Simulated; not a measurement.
Structure data:

```cif
data_structure
_symmetry_space_group_name_H-M 'P 1'
_symmetry_Int_Tables_number 1
_cell_length_a 7.8707
_cell_length_b 4.6688
_cell_length_c 4.1690
_cell_angle_alpha 90.000
_cell_angle_beta 90.000
_cell_angle_gamma 90.000
_cell_volume 153.20
loop_
_atom_site_label
_atom_site_type_symbol
_atom_site_fract_x
_atom_site_fract_y
_atom_site_fract_z
_atom_site_occupancy
B1 B 0.16531 0.15801 0.56764 1
B2 B 0.83469 0.84199 0.06764 1
B3 B 0.16531 0.84199 0.06764 1
B4 B 0.83469 0.15801 0.56764 1
O1 O 0.50000 0.74158 0.50290 1
O2 O 0.50000 0.25842 0.00290 1
O3 O 0.78926 0.87064 0.41721 1
O4 O 0.21074 0.12936 0.91721 1
O5 O 0.78926 0.12936 0.91721 1
O6 O 0.21074 0.87064 0.41721 1
B5 B 0.66531 0.65801 0.56764 1
B6 B 0.33469 0.34199 0.06764 1
B7 B 0.66531 0.34199 0.06764 1
B8 B 0.33469 0.65801 0.56764 1
O7 O 0.00000 0.24158 0.50290 1
O8 O 0.00000 0.75842 0.00290 1
O9 O 0.28926 0.37064 0.41721 1
O10 O 0.71074 0.62936 0.91721 1
O11 O 0.28926 0.62936 0.91721 1
O12 O 0.71074 0.37064 0.41721 1
```

### Interpret the file: composition, symmetry and coordination.

The structure is one of B$_{2}$O$_{3}$. Space group Cmc2_1 (No. 36), lattice base-centred orthorhombic. Content of the cell: 8 B, 12 O (Z = 4). About every B there are four O in a distorted tetrahedral arrangement at 1.38 to 1.53 Å. O takes two kinds of site: 4a with two B in a bent arrangement at 1.38 Å; 8b with three B in a trigonal planar arrangement at 1.51 to 1.53 Å. The bonds build a three-dimensional framework.

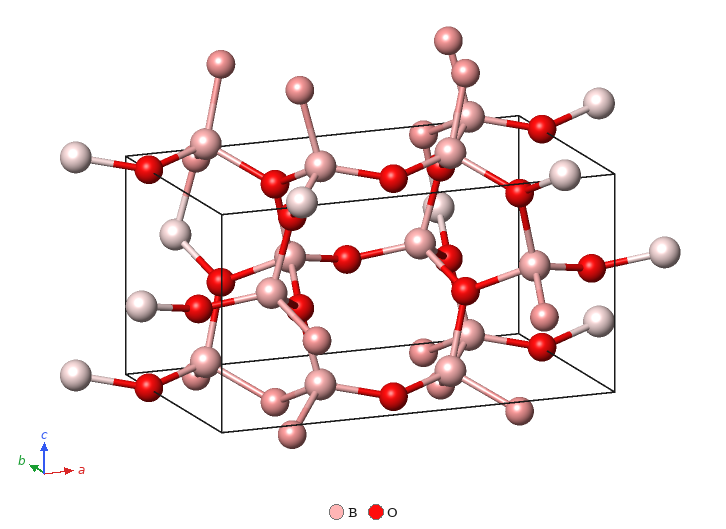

An orthographic ball-and-stick view of the structure, slightly off an axis. One conventional unit cell is framed, with atoms on its boundary repeated. The bonded neighbours beyond the faces are included, in fainter colours. Colours: boron pink, oxygen red.

Origin of the cell: a structure as deposited in the Crystallography Open Database. The picture shows the end point of a geometry optimisation with DFT PBE, scalar-relativistic, plane waves, PAW.

Run time: the PBE cell relaxation behind this (10 atoms in its input) took 33 s on one thread of Arm Neoverse V2, with a peak memory of 0.36 GiB. The command was `dft run input.yaml --threads 1 --pin off --max-ram 2560MiB --backend cpu --events-out ev --progress --plain --runs-dir out`. The host was shared with other jobs. The program was a development build.
